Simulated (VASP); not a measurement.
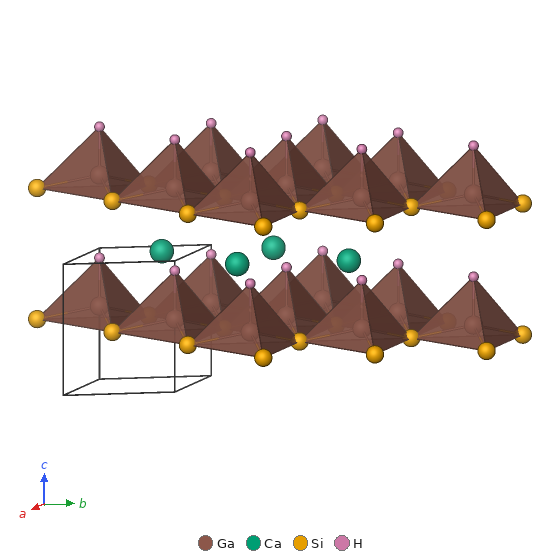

Polyhedra are drawn about Ga (bonds: Ga–H below 2 Å and Ga–Si below 2.7 Å); other atoms are plain spheres.

CaGaSiH (space group P3m1, No. 156): an entry of the Crystallography Open Database, as set up for an electronic-structure calculation.

What figure surrounds each Ga atom, and what does it share with the other drawn polyhedra?

Ga: GaSi3H tetrahedron, sharing corners with six neighbours.

How do these polyhedra hang together as a whole?

They form layers of corner-sharing tetrahedra parallel to (001). Their corner atoms also have Ca as close neighbours (those links are not drawn).

Cost: the PBE single point behind this (4 atoms in its input) took 45 s of wall time on one MPI rank of Intel Xeon 6975P-C (Granite Rapids). Command: `mpirun -np 1 vasp_std > vasp.out`. The host was shared, so the time is rough.
